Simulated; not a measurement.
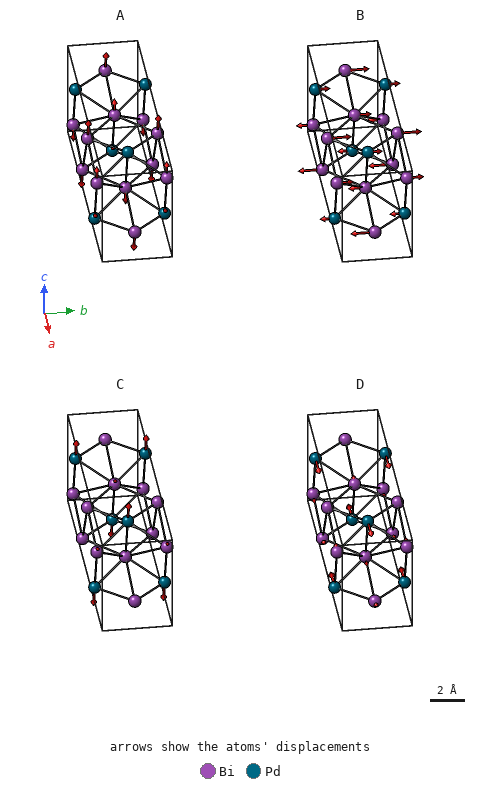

Four optical modes of a crystal of Bi2Pd at the zone centre, in no order. The red arrows give the relative displacements of the atoms. A ball-and-stick model of the conventional cell (2 times the calculation's cell), seen from a free direction. Lengths and directions refer to the drawn axes.

Computed with DFT LDA, scalar-relativistic, plane waves, PAW. Settings: plane-wave cutoff 420 eV; k-point mesh 10 × 10 × 6; occupations fermi dirac; smearing width 0.15 eV; no spin polarisation.

The frequencies depend somewhat on the k-mesh and the smearing.

Question: Rank the modes by frequency, softest first.

Answer: B (59 cm⁻¹), A (91 cm⁻¹), D (117 cm⁻¹), C (148 cm⁻¹). B, B_g: All motion is along b; atoms of one kind move against one another, with no net shift of any sublattice; the kinetic energy is shared as Bi 91 %, Pd 9 %. A, A_g: Atoms of one kind move against one another, with no net shift of any sublattice; the kinetic energy is shared as Bi 97 %, Pd 3 %. D, A_g: Atoms of one kind move against one another, with no net shift of any sublattice; the kinetic energy is shared as Pd 75 %, Bi 25 %. C, A_g: Atoms of one kind move against one another, with no net shift of any sublattice; the kinetic energy is shared as Pd 93 %, Bi 7 %. The crystal is metallic in this run.

The LDA phonon run behind this took 33 min (wall time) on 2 threads of Intel Xeon at 2.5 GHz (Skylake/Cascade Lake), with a peak memory of 4.3 GiB. Launch command: `dft run input.yaml --threads 2 --pin off --max-ram 6144MiB --backend cpu --events-out ev --progress --plain --runs-dir out`. The host was shared with other jobs. The program was a development build.
